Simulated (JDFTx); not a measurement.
# A series of single points on Sc

System: Sc (P6₃/mmc, 2 atoms in the cell).
Method: Kohn-Sham DFT of a periodic cell, RPBE, PseudoDojo-SR-PBE-0.5-standard, no spin polarisation (JDFTx 1.7.0 (patched build)).

The 7 runs differ only in the geometry, by an even scaling of the cell at fixed fractional positions. The structure derives from an entry of the Crystallography Open Database.

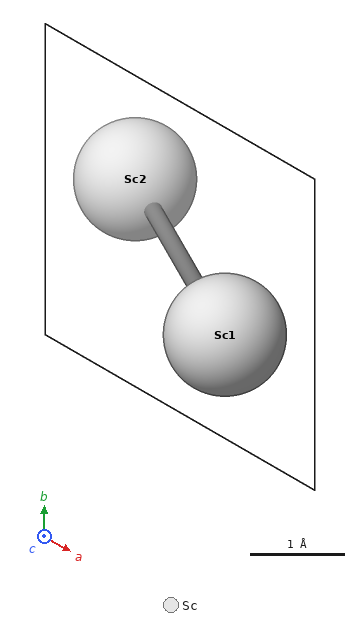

Figure 1. The structure of run 4 (ball-and-stick view of the cell of the calculation, along the c axis; atoms are numbered from 1 in the order of the input).

### Input of run 4
```
lattice \
    6.2531037464    -3.1265518732     0.0000000000 \
    0.0000000000     5.4153466968     0.0000000000 \
    0.0000000000     0.0000000000     9.9650927730
coords-type Cartesian
ion Sc     3.1265518735     1.8051155654     7.4738195797 1
ion Sc    -0.0000000003     3.6102311314     2.4912731932 1

ion-species pseudo/Sc.upf
elec-cutoff 39 312
elec-ex-corr gga-x-rpbe gga-c-pbe
kpoint-folding 9 9 5
elec-smearing Fermi 0.0018374661
elec-n-bands 17
electronic-SCF nIterations 100 energyDiffThreshold 1e-09
electronic-minimize nIterations 30 energyDiffThreshold 1e-7
forces-output-coords Cartesian

dump-name run.$VAR
dump End Ecomponents EigStats BandEigs Kpoints Forces Stress
```

Command:
```bash
jdftx -c 1 -i Sc.in -o Sc.out
```

Run 6 differs from it as follows:
```diff
-    6.2531037464    -3.1265518732     0.0000000000 \
-    0.0000000000     5.4153466968     0.0000000000 \
-    0.0000000000     0.0000000000     9.9650927730
+    6.3353908636    -3.1676954318     0.0000000000 \
+    0.0000000000     5.4866094308     0.0000000000 \
+    0.0000000000     0.0000000000    10.0962274530
-ion Sc     3.1265518735     1.8051155654     7.4738195797 1
-ion Sc    -0.0000000003     3.6102311314     2.4912731932 1
+ion Sc     3.1676954321     1.8288698101     7.5721705897 1
+ion Sc    -0.0000000003     3.6577396207     2.5240568632 1
```

### Results, with one run withheld

```csv
run,volume per atom (Å³),"free energy per atom, from the lowest run given (meV)",pressure (GPa)
1,23.502,31.67,5.06
2,24.002,17.94,3.69
3,24.502,8.31,2.44
4,25.002,2.44,1.29
5,25.502,0.00,0.23
6,26.002,?,?
7,26.502,4.27,−1.64
```

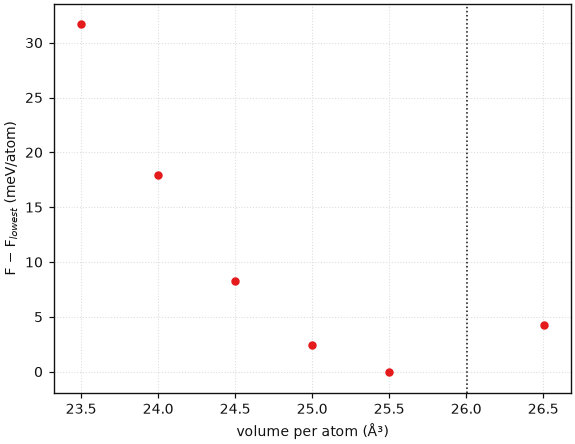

Figure 2. Free energy per atom of the runs given; the dotted line marks run 6.

Fit the runs given and predict run 6.

A cubic polynomial in V^(−2/3) (the Birch–Murnaghan form), fitted to the 6 runs given, misses them by under 0.01 meV per atom. With x = V^(−2/3) − 0.11758 Å⁻², it reads F = 4.3514 + 3478.4 x + 6.7464e+05 x² − 1.3342e+06 x³ (meV per atom). At run 6 it gives 0.70 meV per atom, and the run itself gives 0.62. The slope of the fit gives a pressure −dF/dV of −0.70 GPa there, and the run prints −0.75 GPa. The fit has its minimum at 25.635 Å³ per atom, where V d²F/dV² gives 50.3 GPa. Cell shape and fractional positions are held, so this is the stiffness under even scaling; the relaxed bulk modulus wasn't computed.

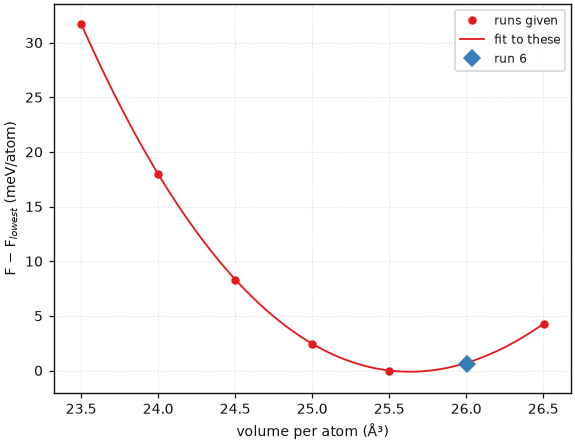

Figure 3. The fit and the withheld run.

### Some lines of the output (run 6)
```
[...]
unit cell volume = 350.943
     Etot =      -93.5433244750794870
        F =      -93.5446894327881040
	HOMO-LUMO gap: +0.001592
	Optical gap  : +0.003315 at state 14 ( [ +0.000000 +0.444444 +0.400000 ] spin 0 )
```

Timing: 7 timed runs behind this (RPBE equation of state; inputs of 2 atoms) took 3.4 to 4.1 min of wall time each (median 3.8 min), on one thread of Arm Neoverse V1. The hosts were shared with other jobs, which can slow a run.
